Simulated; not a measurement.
**NaHF$_{2}$: densities and their changes**

Space group R-3m; the calculation finds a residual pressure of about 2 GPa at this fixed cell.

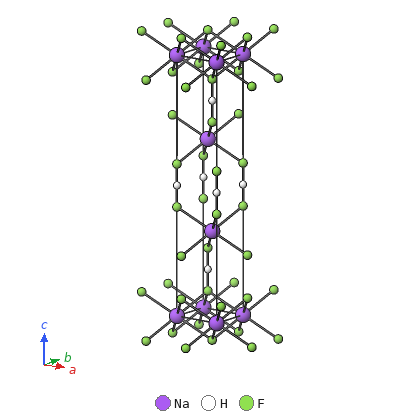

The conventional cell.

Input

```
crystal:
  lattice:
    - [-1.737, 3.0085722528, 0.0]
    - [-3.474, 0.0, 0.0]
    - [-1.737, 1.0028574176, 4.5833333333]
  atoms:
    - { symbol: Na, position: [0.0, 0.0, 0.0] }
    - { symbol: H, position: [0.5, 0.5, 0.5] }
    - { symbol: F, position: [0.5824, 0.5824, 0.2528] }
    - { symbol: F, position: [0.4176, 0.4176, 0.7472] }
basis:
  ecutwfc: 420
  fft_grid_basis: typed
kpoints:
  mp_grid: { grid: [9, 9, 10] }
hamiltonian:
  xc: pbe
  pseudopotentials: { kind: paw }
scf:
  occupations: { method: gaussian, width: 0.05 }
output:
  forces: true
  stress: true
  eigenvalues: true
  bader: true
  write_density: true
  volumetric_format: npy
  elf: true
```

Command:

```sh
dft run input.yaml --threads 1 --pin off --max-ram 2560MiB --backend cpu --events-out ev --progress --plain --runs-dir out
```

The picture shows the conventional cell (a = 3.47 Å, b = 3.47 Å, c = 13.75 Å, α = 90.00°, β = 90.00°, γ = 120.00°).

These are results of DFT PBE, scalar-relativistic, plane waves, PAW, not measurements.

Core electrons are frozen (PAW), so the maps are meaningful between the atoms, not at the nuclei.

Part 1: Bonding charge

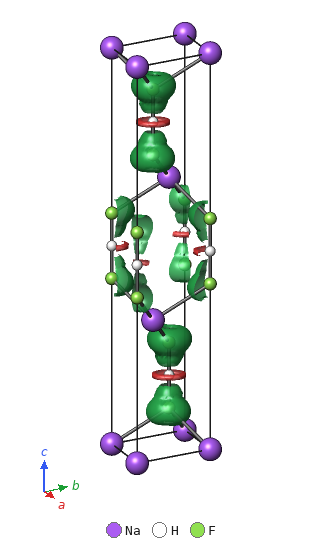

Density of the crystal less the sum of free-atom densities: green surfaces at +0.08 and red ones at −0.08 e/Å³, in the conventional cell seen slightly off an axis (the regions close to the nuclei are left out). Cores are masked to 1.0 Å (Na), 0.4 Å (H) and 0.6 Å (F).

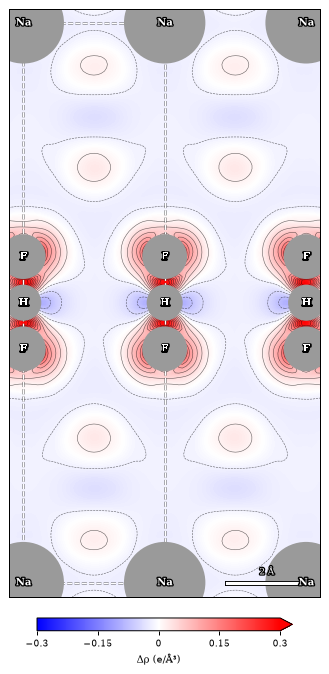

The same field as a map on the (010) plane of the conventional cell, with grey discs over the atomic cores.

What does the deformation density say about the bonding?

F–H (1.13 Å): Δρ is +0.28 e/Å³ at the midpoint (inside or at the edge of a masked core, so read it with care).
- F–Na (2.32 Å): Δρ is +0.007 e/Å³ at the midpoint (close to a masked core, so read it with care) (this contact isn't in the plane drawn).
- Na–Na (3.47 Å): Δρ is −0.017 e/Å³ at the midpoint.
- Over the whole cell, outside the masked cores, the largest gain lies at the edge of the masked cores of H and F, and the largest loss lies at the edge of the masked core of H.
- The rearranged charge, half the integral of |Δρ|, is about 0.16 e an atom.
- Bader charges: Na +0.90, H +0.72 and F −0.81 e.

Part 2: States by energy

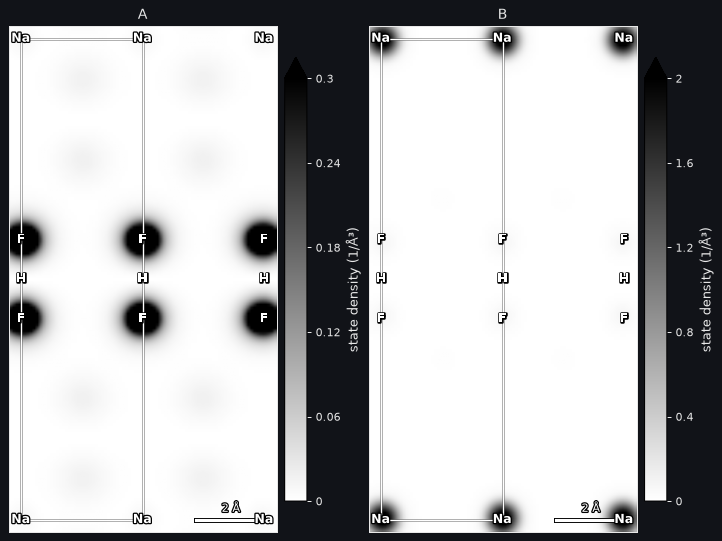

NaHF$_{2}$: densities of the states in two energy windows, on the (010) plane of the conventional cell.

The windows, about the valence-band maximum, are −18.53 to −18.16 eV and −0.6 to 0.0 eV. Which panel shows which?

Panel A: −0.6 to 0.0 eV, the top of the valence band, mainly F 2p (over 95 %).
Panel B: −18.53 to −18.16 eV, a separate group of bands (semicore or deep states), mainly Na 2p (95 %).
The characters are Löwdin shares on a minimal set of atomic orbitals.

Part 3: Taking out a sublattice

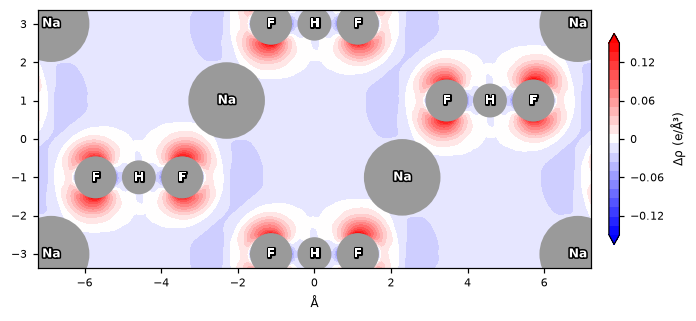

Density of the crystal less the densities of its Na sublattice and of the rest (H and F), each computed alone with the atoms in place (the rest with spin, the Na sublattice without): a map on the (110) plane of the conventional cell, with grey discs over the atomic cores. Cores are masked to 1.0 Å (Na), 0.4 Å (H) and 0.6 Å (F).

How does charge move when the Na sublattice is put in?

Over the whole cell, outside the masked cores, the largest gain lies at the edge of the masked core of F, and the largest loss lies in the shortest F–H contact, between the masked cores. About 0.4 e is rearranged for each Na atom. By Bader's partition Na carries +0.90 e, so it gives electrons to the rest.

What is E(crystal) − E(Na sublattice) − E(rest) for each Na atom?

E(crystal) − E(Na sublattice) − E(rest) is −7.3 eV for each Na atom (negative: bound). The references are the frozen sublattices, not the elements, so this isn't a formation energy. A moment in a sublattice run without spin would make it less negative.

Part 4: Holes and electrons

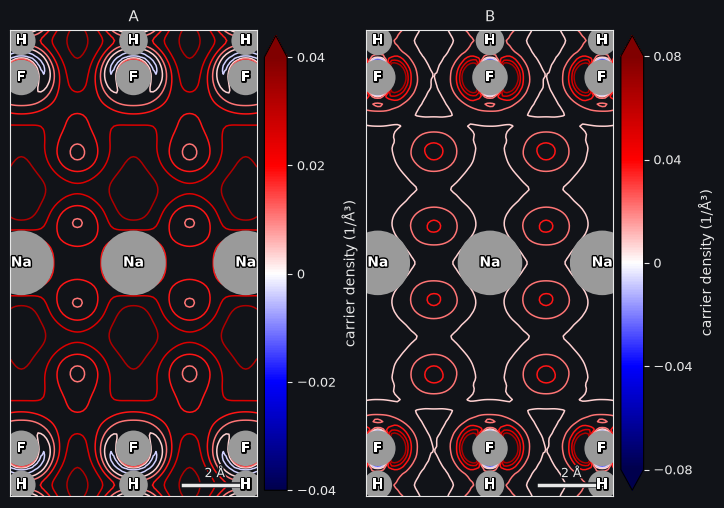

NaHF$_{2}$, doped once with holes and once with electrons (0.2 e in the calculation's cell of 4 atoms, uniform background, atoms fixed). Each panel shows the carrier's density (positive where it sits) on the (010) plane of the conventional cell; grey discs cover the cores. Cores are masked to 1.0 Å (Na), 0.4 Å (H) and 0.6 Å (F).

Tell the hole from the electron.

A is the electron: outside the cores it is densest 2.0 Å from a hydrogen nucleus and 2.1 Å from a sodium one; it divides as F about 85 %, Na about 10 % and H little. B is the hole: outside the cores it is densest at the edge of the masked core of F; it divides as F about 95 %, Na little and H little. Shares are sums over atomic cells sized by the Bader volumes, which fill 20 % (Na), under 10 % (H) and 80 % (F) of the cell, so only an excess over these marks a preference; they are shares of the net change, screening included, and the band-edge orbitals themselves can be more concentrated.

Part 5: Putting it together

Charge passes from Na (Pauling electronegativity 0.93, the largest loss an atom) to F (3.98, the largest gain), the direction that the scale predicts; the Bader charges fall short of whole formal charges, as they usually do. The hole favours F (95 % of it on 80 % of the volume), in line with the top of the valence band, which is mainly F 2p. A carrier enters the states at the band edge, and screening then spreads part of it over the cell.

Run times: 56 s (base cell), 14 s (state densities), 67 s (the rest), 12 s (sublattice Na), 60 s (electron) and 54 s (hole), on 1 thread of Arm Neoverse N1 (shared host).
